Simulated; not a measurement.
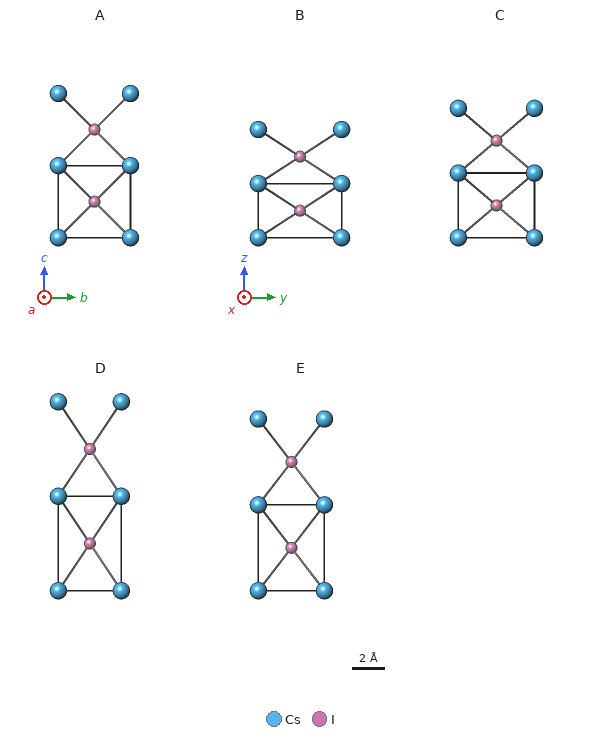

Crystalline CsI (Pm-3m): the ratio of the cell's length along z to its lengths across, counted as 1 for the reference, is changed at fixed volume (a tetragonal or Bain path), with the atoms kept at their fractional coordinates. x, y and z are the Cartesian axes of the input. The picture is a ball-and-stick view of the cell of the calculation, repeated 1 × 1 × 2 with one cell outlined, seen along the a axis.

Computed with DFT PBE, scalar-relativistic, plane waves, PAW. Settings: plane-wave cutoff 420 eV; k-point mesh 6 × 6 × 6; occupations gaussian; smearing width 0.05 eV; no spin polarisation. Energies (free energies at the smearing named) are counted from the cell as listed in its source, which wasn't relaxed.

> Order these geometries by energy, lowest first.

Lowest first: A (the relative ratio 1.00, 0 meV/atom), C (the relative ratio 0.85, 51 meV/atom), E (the relative ratio 1.30, 128 meV/atom), D (the relative ratio 1.50, 334 meV/atom), B (the relative ratio 0.65, 510 meV/atom). Over the whole scan: the lowest computed point lies at the relative ratio 1.00 (0 meV/atom). At the ends of the scan the energy is 510 meV/atom (0.65) and 334 meV/atom (1.50). The unrelaxed reference is under a pressure of 0.8 GPa. The distortion takes the space group from Pm-3m to P4/mmm. At the relative ratio 1.50 the cell of the drawing goes a 4.567 → 3.989 Å, b 4.567 → 3.989 Å, c 4.567 → 5.984 Å.

Time and hardware: 13 of the runs behind this (PBE single point; inputs of 2 atoms) needed 2.5 to 4.9 s of wall time each (median 3.5 s), on one thread of Arm Neoverse V2. Launch command: `dft run input.yaml --threads 1 --pin off --max-ram 2560MiB --backend cpu --events-out ev --progress --plain --runs-dir out`. The hosts were shared, and the program was a development build.
